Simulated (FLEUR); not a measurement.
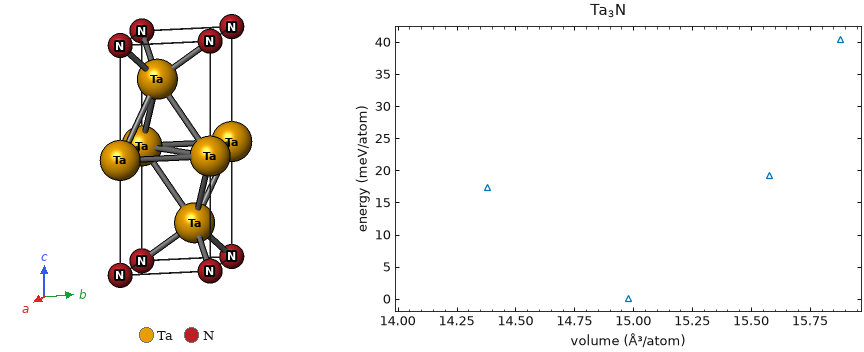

The picture above shows the energy against volume for Ta₃N, space group P-3m1 (No. 164). The conventional cell is drawn beside the plot.

Structure:
```xyz
4
Lattice="3.0322 0.0000 0.0000 -1.5161 2.6260 0.0000 0.0000 0.0000 7.5241" Properties=species:S:1:pos:R:3 pbc="T T T"
Ta    1.5161    0.8753    6.2155
Ta    0.0000    1.7507    1.3087
Ta    0.0000    0.0000    3.7621
N     0.0000    0.0000    0.0000
```

Method: all-electron LAPW DFT, no spin polarisation; energies at scaled volumes of the given cell, shape and fractions fixed, counted from the fit's minimum, third-order Birch-Murnaghan fit (FLEUR MaX-R8.1 (later development tree)). Level: PBE.

```tsv
setting	value
k mesh	10×10×4
occupations	Fermi–Dirac
smearing width	0.05 eV
potentials	all electron
program settings	basis FLAPW, kmax 5.07 1/bohr
```

The point at volume 14.08 Å³/atom is left out of the plot. What does the calculation give there?

```json
{"volume (Å³/atom)": "14.08", "energy (meV/atom)": "42.22"}
```

Note: the atomic fractions, and in a volume scan the shape, are frozen while scaling, which makes layered, chain and framework solids too stiff.
